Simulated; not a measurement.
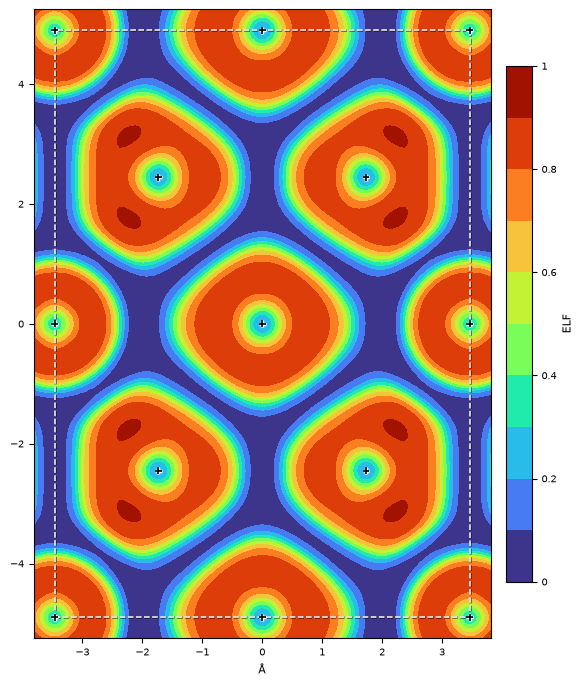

The electron localisation function on a plane through atoms (crosses mark nuclei in the plane).

Method: DFT HSE06, scalar-relativistic, plane waves, PAW.

Candidates:
A. TlF, a = 3.85 Å, b = 3.85 Å, c = 6.65 Å, α = 90.00°, β = 90.00°, γ = 90.00°. Space group P4/nmm; started from the TlF prototype.
B. ZnCu, a = 2.97 Å, b = 2.97 Å, c = 2.97 Å, α = 90.00°, β = 90.00°, γ = 90.00°. Space group Pm-3m; started from the ZnCu prototype; computed without spin polarisation.
C. YCl3, a = 6.92 Å, b = 6.92 Å, c = 6.92 Å, α = 90.00°, β = 90.00°, γ = 90.00°. Space group Fm-3m; started from the BiF3 prototype, which need not be the ambient phase.

Which candidate gave the map?

Candidate C: YCl3 on the (011) plane of the conventional cell, which holds Y and Cl. Y–Cl (3.00 Å): the ELF peaks at about 0.90 in the valence shell of Cl, 0.9 Å from its nucleus, and drops to about 0.10 between the two atoms (a closed-shell, largely ionic contact). Y–Cl (3.46 Å): the ELF is about 0.10 at the midpoint (a largely ionic contact).

Cost: 3 timed runs behind this (HSE06 single point; inputs of 2 to 4 atoms) needed 14 to 24 s of wall time each, on 2 to 4 threads of Arm Neoverse V1 or Arm Neoverse V2. The hosts were shared, so the times are rough. The program was a development build.
